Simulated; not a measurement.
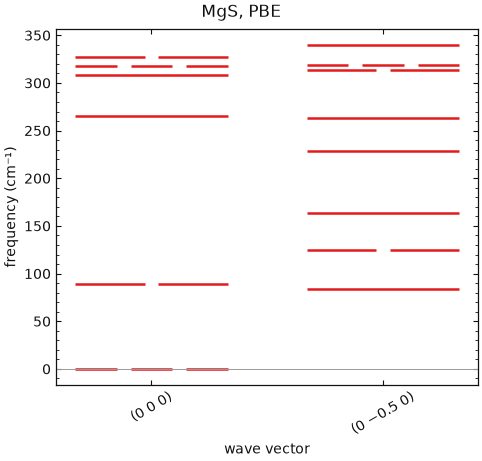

Computed with an electronic-structure code: harmonic phonon frequencies at the irreducible points of a q mesh with atoms at rest in the given cell, q in fractions of the reciprocal cell vectors, no long-range term at q = 0, imaginary frequencies are negative, the first points where there are many; plane waves with PAW datasets. Level: PBE, no spin polarisation.

- wave cutoff: 420 eV
- k mesh: 6×6×4
- occupations: fixed
- pressure: 0 GPa
- phonon method: linear response
- q mesh: 2×2×1

The given structure:
```
CELL_PARAMETERS angstrom
4.05462 0.00000 0.00000
-2.02731 3.51141 0.00000
0.00000 0.00000 6.49098
ATOMIC_POSITIONS crystal
Mg 0.66667 0.33333 0.49703
Mg 0.33333 0.66667 0.99703
S 0.33333 0.66667 0.37797
S 0.66667 0.33333 0.87797
```

Phonon frequencies at several wave vectors (in fractions of the reciprocal vectors of the given cell) for MgS, space group P6_3mc (No. 186). Imaginary frequencies are drawn as negative.

No frequency is imaginary, so the structure is stable to these displacements at the wave vectors computed. The highest mode among the wave vectors computed lies at 339.5 cm⁻¹, at (0 −0.5 0) (at the zone centre itself the field of polar modes is left out).

Limits of the calculation: response not fully shown to be converged on the k mesh.

Input of the run:
```
crystal:
  lattice:
    - [4.0546233461, 0.0, 0.0]
    - [-2.027311673, 3.5114068205, 0.0]
    - [0.0, 0.0, 6.4909844977]
  atoms:
    - { symbol: Mg, position: [0.6666666667, 0.3333333333, 0.4970252478] }
    - { symbol: Mg, position: [0.3333333333, 0.6666666667, 0.9970252478] }
    - { symbol: S, position: [0.3333333333, 0.6666666667, 0.3779737422] }
    - { symbol: S, position: [0.6666666667, 0.3333333333, 0.8779737422] }
basis:
  ecutwfc: 420
kpoints:
  mp_grid: { grid: [6, 6, 4] }
hamiltonian:
  xc: pbe
scf:
  occupations: { method: fixed }
output:
  eigenvalues: true
phonons:
  method: dfpt
  dielectric: true
  rigid_motions: translations
  eigenvectors: true
  qmesh: [2, 2, 1]
  temperatures: { t_max: 1000, t_step: 100 }
  qpath:
    path:
      - [[0.0, 0.0, 0.0], [0.5, 0.0, 0.0], [0.33333333, 0.33333333, 0.0], [0.0, 0.0, 0.0], [0.0, 0.0, 0.5], [0.5, 0.0, 0.5], [0.33333333, 0.33333333, 0.5], [0.0, 0.0, 0.5]]
      - [[0.5, 0.0, 0.5], [0.5, 0.0, 0.0]]
      - [[0.33333333, 0.33333333, 0.5], [0.33333333, 0.33333333, 0.0]]
    npoints: 8
```

Run as:
```bash
dft run input.yaml --threads 1 --pin off --max-ram 2560MiB --backend cpu --events-out ev --progress --plain --runs-dir out
```

The PBE phonon run behind this took 77 s on one thread of Intel Xeon 6975P-C (Granite Rapids), with a peak memory of 0.76 GiB. The host was shared with other jobs. The program was a development build.
